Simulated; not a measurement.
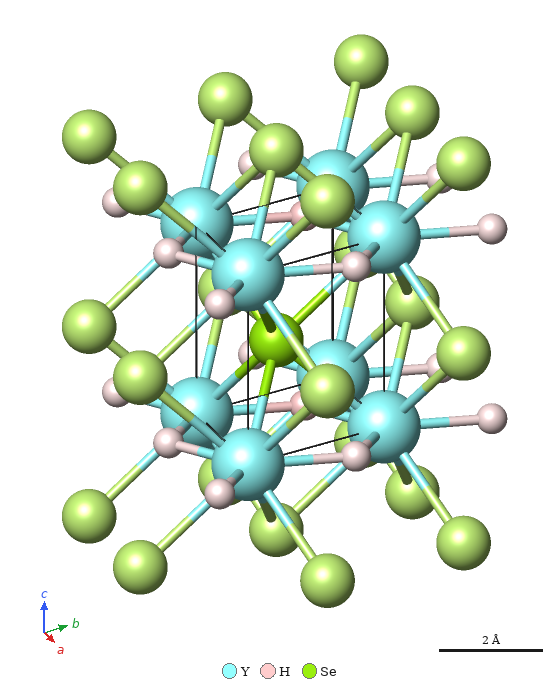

Ball-and-stick drawing of the structure, looking slightly off an axis. The parallelepiped is the conventional unit cell. Atoms of adjacent cells appear where they bond to atoms in the box, in fainter colours.

Size of the cell: a = 3.77 Å, b = 3.77 Å, c = 3.84 Å, α = 90.00°, β = 90.00°, γ = 120.00°.

What is the formula unit?

Answer. YHSe. The cell holds 1 Y, 1 H, 1 Se, counting shared atoms by their share.

Which of the 230 space groups is it?

Answer. P-6m2 (No. 187), with Y on 1a, H on 1c and Se on 1f.

What are the neighbours of H?

Answer. Three Y in a trigonal planar arrangement at about 2.2 Å.

Its origin is a structure listed in the Materials Project. Later steps of the study changed the cell or its atoms. It was run through an electronic-structure code as a DFT input.

At this level of theory the cell isn't at rest (compressed, at 6 GPa), so its distances can differ from those at equilibrium, the more so the softer the solid.

Cost: the PBE single point behind this (3 atoms in its input) took 7 s of wall time on one thread (processor not recorded). The program was a development build.
